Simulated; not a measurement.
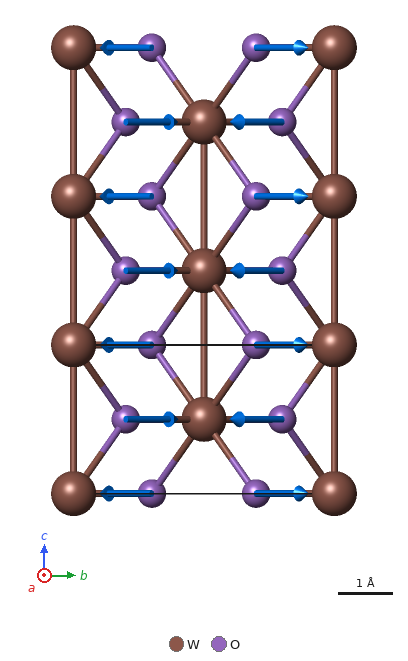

This is a relaxation of solid WO$_{2}$ (set up in P4_2/mnm) (coarse preliminary run). The starting structure is drawn; blue arrows show the displacements (the part carried along by the change of the cell is left out), magnified 10 times.

A ball-and-stick model of the cell of the calculation, repeated 1 × 1 × 3 with one cell outlined, seen along the a axis.

Computed with DFT PBE, scalar-relativistic, plane waves, PAW. Settings: plane-wave cutoff 420 eV; k-point mesh 4 × 4 × 8; occupations gaussian; smearing width 0.1 eV; no spin polarisation; cell and atoms relaxed; force threshold 0.05 eV/Å; at most 80 steps.

**What happened in the run?**

The energy falls by 176 meV per atom in 4 accepted moves (5 points after the start). Largest force component: 2.5 eV/Å at the start, 0.0034 eV/Å at the end. The pressure goes from 20.78 to 0.30 GPa. At 1 point the geometry stayed and the basis and grid were re-selected for the new cell (energy shift of 2.4 meV per atom at most each time). The largest moves relative to the cell, 0.14 Å, are those of O atoms. W stays in place. The drawn cell changes as follows: a = b 4.860 → 4.990 Å (+2.7 %), c 2.770 → 2.709 Å (−2.2 %); the volume changes by +3.1 %. Among the contacts that change: O–W 1.951 → 2.058 Å, O–W 2.062 → 1.979 Å, W–W 2.770 → 2.709 Å. Among the angles between lasting bonds that change: W–O–W 90.4° → 82.3°, W–O–W 134.8° → 138.9°. The space group stays P4_2/mnm (No. 136). Cost: 11 s on 2 threads of Intel(R) Xeon(R) Platinum 8488C (Sapphire Rapids), with other jobs on the host, peak memory 0.43 GiB.
